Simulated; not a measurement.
# TiSi: single-point calculation (part 1 of 2)

System: TiSi (slab, 24 atoms in the cell).
Method: DFT PBE, scalar-relativistic, plane waves, PAW, no spin polarisation.

The structure derives from an entry of the Crystallography Open Database. It belongs to a series of runs on one base structure; here: (0 1 1) slab cut from the bulk. Figures and captions count atoms from 1; the log counts them from 0 in places.

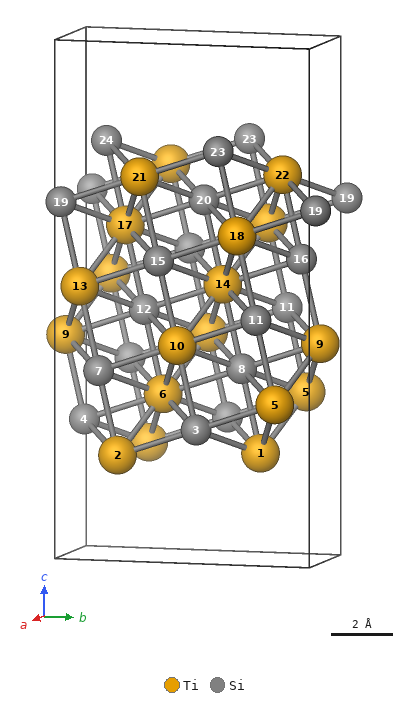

Fig. 1: The input geometry (ball-and-stick view of the cell of the calculation, with the vacuum cut short, seen slightly off an axis; atoms are numbered from 1 in the order of the input). An atom can appear more than once, as a periodic image.

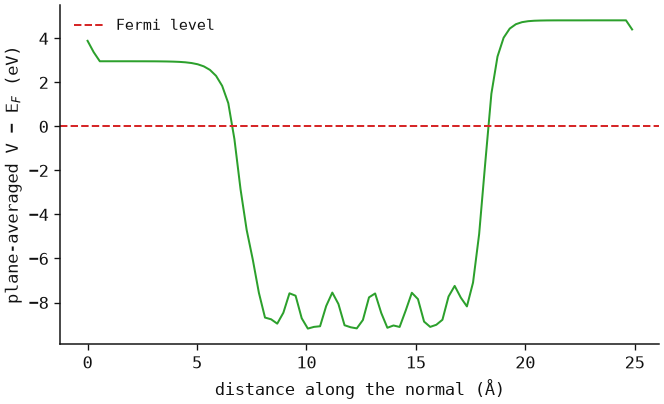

Fig. 2: Plane average of the electrostatic potential energy of an electron across the cell, from the Fermi level. The vacuum level lies 4.82 eV above the Fermi level on the upper side and 2.96 eV on the lower.

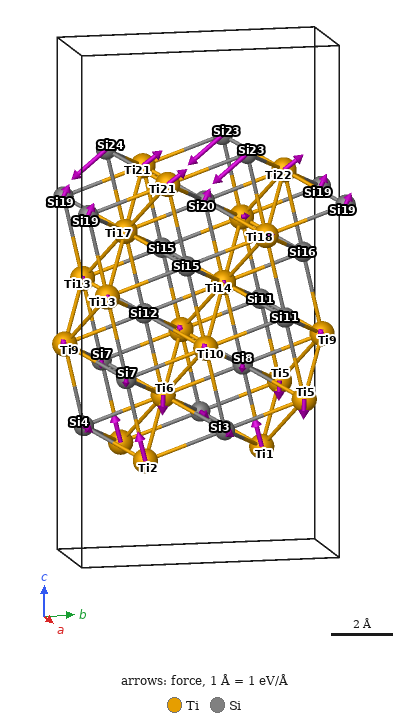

Fig. 3: Forces on the atoms as pink arrows (ball-and-stick view of the cell of the calculation, with the vacuum cut short, seen slightly off an axis; atoms are numbered from 1 in the order of the input); the smallest are left out. The largest act on Si23, Si24 (1.53 eV/Å); Ti1, Ti2 (1.04 eV/Å); Ti21, Ti22 (0.83 eV/Å); Ti5, Ti6 (0.69 eV/Å). The geometry is not a stationary point of this energy.

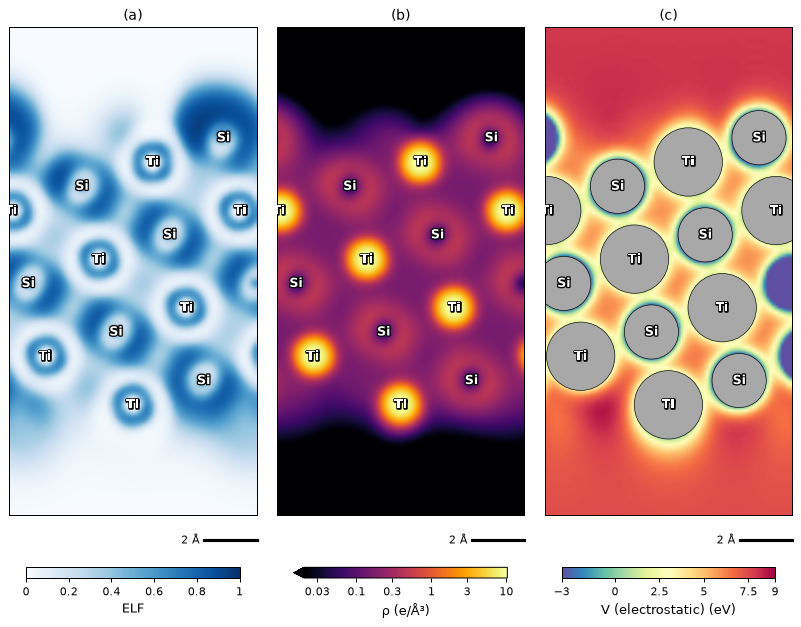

Fig. 4: (a) ELF; (b) valence charge density (pseudo); (c) electrostatic potential (local pseudopotential plus Hartree) felt by an electron on the (100) plane of the calculation cell, a cut from vacuum to vacuum. Grey discs, where drawn, cover atomic cores. The section cuts through Ti and Si sites. Ti–Si (2.85 Å): ρ is about 0.23 e/Å³ halfway; the ELF is about 0.45 at the midpoint. The density dies away to nearly zero in the vacuum. The strong features right at Ti lie inside the PAW spheres (semicore, d or f shells) and say nothing about bonding. In a PAW calculation such maps are meaningful between the atoms, not at the nuclei.

The input that produced these results follows, with the program's output.

**Input file**
```yaml
crystal:
  lattice:
    - [3.629669488, 0.0, 0.0]
    - [0.0, 8.7190613395, 0.0]
    - [0.0, 0.0, 25.1613948108]
  atoms:
    - { symbol: Ti, position: [0.5, 0.7465755938, 0.298075985] }
    - { symbol: Ti, position: [0.0, 0.2465751147, 0.2980756852] }
    - { symbol: Si, position: [0.0, 0.5552428976, 0.3347890479] }
    - { symbol: Si, position: [0.5, 0.0552407039, 0.3347894613] }
    - { symbol: Ti, position: [0.0, 0.8639080646, 0.3715026347] }
    - { symbol: Ti, position: [0.5, 0.363908113, 0.371502665] }
    - { symbol: Si, position: [0.0, 0.1725735978, 0.4082164507] }
    - { symbol: Si, position: [0.5, 0.6725757731, 0.4082160257] }
    - { symbol: Ti, position: [0.5, 0.9812415466, 0.4449299171] }
    - { symbol: Ti, position: [0.0, 0.4812410676, 0.4449296173] }
    - { symbol: Si, position: [0.0, 0.7899088505, 0.4816429799] }
    - { symbol: Si, position: [0.5, 0.2899066567, 0.4816433933] }
    - { symbol: Ti, position: [0.0, 0.0985740175, 0.5183565667] }
    - { symbol: Ti, position: [0.5, 0.5985740659, 0.518356597] }
    - { symbol: Si, position: [0.0, 0.4072395507, 0.5550703827] }
    - { symbol: Si, position: [0.5, 0.907241726, 0.5550699578] }
    - { symbol: Ti, position: [0.5, 0.2159074995, 0.5917838491] }
    - { symbol: Ti, position: [0.0, 0.7159070204, 0.5917835493] }
    - { symbol: Si, position: [0.0, 0.0245748033, 0.628496912] }
    - { symbol: Si, position: [0.5, 0.5245726096, 0.6284973254] }
    - { symbol: Ti, position: [0.0, 0.3332399704, 0.6652104988] }
    - { symbol: Ti, position: [0.5, 0.8332400187, 0.6652105291] }
    - { symbol: Si, position: [0.0, 0.6419055035, 0.7019243148] }
    - { symbol: Si, position: [0.5, 0.1419076788, 0.7019238898] }
basis:
  ecutwfc: 420
kpoints:
  mp_grid: { grid: [10, 4, 1] }
hamiltonian:
  xc: pbe
scf:
  occupations: { method: gaussian, width: 0.1 }
output:
  forces: true
  stress: true
  eigenvalues: true
  write_density: true
  write_potential: true
  elf: true
  volumetric_format: npy
efield:
  axis: 3
  dipole_correction: true
  ramp_width: 0.04
```

Run as:
```bash
dft run input.yaml --threads 2 --pin off --max-ram 5120MiB --backend cpu --events-out ev --progress --plain --runs-dir out
```

**Output**
```
Warning: the atoms were moved onto the symmetric positions of the space group found under crystal.symmetry.tolerance 1.0e-5 (fractional; no operation is sought that the atoms, as they stand in a round, miss by more than twice it, and no atom is moved by as much as it), and the run uses the moved positions. Before a round's move an operation carried an atom to 2.18e-5 Å from where it should land, the largest such distance. Atom 6 (counting from 0) moved farthest, by 1.09e-5 Å; the longest move in fractions of the cell, of whichever atom, is 0.11 of the tolerance, in 1 round. To run the atoms as typed, lower crystal.symmetry.tolerance until the operations that they miss are no longer found, or set crystal.symmetry.detect: false (a key that needs symmetry detection or time reversal refuses this as the deck is read). The positions used, in the order of the run's atom list: position: [0.5, 0.74657535425, 0.2980758351]; position: [0.0, 0.24657535425000002, 0.2980758351]; position: [0.0, 0.5552418007500001, 0.3347892546]; position: [0.5, 0.05524180074999996, 0.3347892546]; position: [0.0, 0.8639080888, 0.37150264985000003]; position: [0.5, 0.3639080888, 0.37150264985000003]; position: [0.0, 0.1725746854500001, 0.40821623819999997]; position: [0.5, 0.6725746854500001, 0.40821623819999997]; position: [0.5, 0.9812413071, 0.4449297672]; position: [0.0, 0.4812413071, 0.4449297672]; position: [0.0, 0.7899077536, 0.4816431866]; position: [0.5, 0.28990775360000004, 0.4816431866]; position: [0.0, 0.09857404169999993, 0.51835658185]; position: [0.5, 0.5985740417000001, 0.51835658185]; position: [0.0, 0.4072406383500001, 0.55507017025]; position: [0.5, 0.90724063835, 0.55507017025]; position: [0.5, 0.21590725994999999, 0.5917836992000001]; position: [0.0, 0.71590725995, 0.5917836992000001]; position: [0.0, 0.024573706449999934, 0.6284971187]; position: [0.5, 0.52457370645, 0.6284971187]; position: [0.0, 0.33323999455, 0.66521051395]; position: [0.5, 0.83323999455, 0.66521051395]; position: [0.0, 0.64190659115, 0.7019241023]; position: [0.5, 0.14190659114999993, 0.7019241023];
Engine: dft, x86_64-unknown-linux-gnu
Pseudopotentials: kind: paw
Pseudopotential: Ti, paw, valence charge 12, recommended cutoff 420 eV (normal), Ti.paw
Pseudopotential: Si, paw, valence charge 4, recommended cutoff 420 eV (normal), Si.paw
Functional definition: PBE
  parameter kappa = 0.804
  parameter beta = 0.06672455060314922
  exchange = pbe_x(kappa = kappa, mu = beta*pi^2/3)
  correlation = pbe_c(beta = beta)
Crystal: 24 atoms, lattice volume = 796.290 Å³
Basis set: ecut = 420 eV, 15501 PW (Γ), exchange–correlation on 50×120×360 points (8 copies of the dense FFT grid, shifted against one another)
Bands: 120, of which v1, the nominal top of the filled ones, is band 96 counted from 1 (95 counted from 0)
Symmetry: 4 space group operations
Space group: Cm (ITA 8), of the structure as read, at distance tolerance 9.3e-5 Å
k-points: 18 of 40 (time reversal used)
Non-local potential: Ti, projectors of the file, l = 0: 3, l = 1: 2, l = 2: 3, l = 3: 1
Non-local potential: Si, projectors of the file, l = 0: 2, l = 1: 2, l = 2: 2
PAW form: soft (Blöchl's): semilocal exchange-correlation on the pseudo side does not see the compensation charge
PAW one-centre angular grid: Ti, 590 points (default); XC on 64 Gauss nodes
PAW one-centre angular grid: Si, 110 points (default); XC on 64 Gauss nodes
Initial density: superposition of atomic densities (neutral atoms: chi_scale 0, normalization atom), corrected by the library's trained network
Initial wavefunctions: pseudopotential atomic-orbital guess
Functional: x = pbe(κ = 0.804, μ = 0.2195149727645171), c = pbe(β = 0.06672455060314922)
```

Time and hardware: the PBE single point behind this (24 atoms in its input) needed 66 s on 2 threads of Intel Xeon 6975P-C (Granite Rapids), with a peak memory of 2.1 GiB. The host was shared, so the time is rough. The program was a development build.
